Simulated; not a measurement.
Si (4 atoms in the cell), run with an electronic-structure code.

```
crystal:
  lattice:
    - [3.8512806327, 0.0, 0.0]
    - [-1.9256403163, 3.335306865, 0.0]
    - [0.0954753409, 0.0, 6.3650227251]
  atoms:
    - { symbol: Si, position: [0.3323967738, 0.6666818977, 0.0629512436] }
    - { symbol: Si, position: [0.6657148761, 0.3333181023, 0.5629512436] }
    - { symbol: Si, position: [0.3342851239, 0.6666818977, 0.4370487564] }
    - { symbol: Si, position: [0.6676032262, 0.3333181023, 0.9370487564] }
basis:
  ecutwfc: 420
kpoints:
  mp_grid: { grid: [12, 12, 6] }
hamiltonian:
  xc: pbe
scf:
  occupations: { method: gaussian, width: 0.02 }
  max_iter: 50
output:
  forces: true
  eigenvalues: true
  stress: true
magnetization:
  spin_polarized: true
  initial_magnetization: 7
```

Run as:
```bash
dft run input.yaml --threads 1 --pin off --max-ram 2560MiB --backend cpu --events-out ev --progress --plain --runs-dir out
```

> Will this run converge, and how?

The run converged; it took 13 iterations. The residual comes down, with one marked jump up, by a factor of about 5, at step 2. The program keeps the magnetisation out of the quasi-Newton mixer until iteration 7 and then restarts the mixer with it. From the first spectrum the program read the system as a metal and chose the Kerker preconditioner. The net moment goes from 7.0 to 0.0 μB per cell, so the magnetism dies out. The input holds an odd setting (an impossible spin). The SCF closed; whether the result suffers isn't judged here.

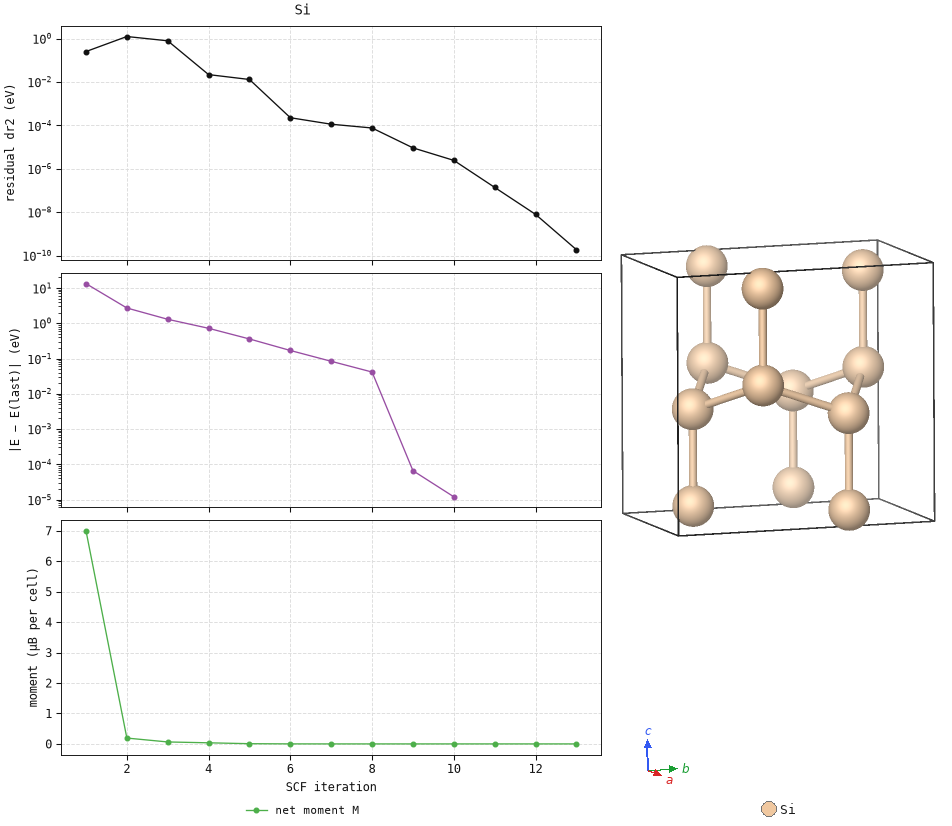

Beside the plot: the structure in its conventional cell.

SCF iterations of a calculation: density residual dr2, distance of the Harris–Foulkes energy from its last value, magnetic moments. Energy differences below 3 × 10⁻⁶ eV aren't drawn. dr2 is the charge part; the magnetisation has a residual of its own.

Run time: the run behind this (4 atoms in its input) took 63 s (wall time) on one thread of Arm Neoverse V1, with a peak memory of 0.68 GiB. The host was shared with other jobs. The program was a development build.
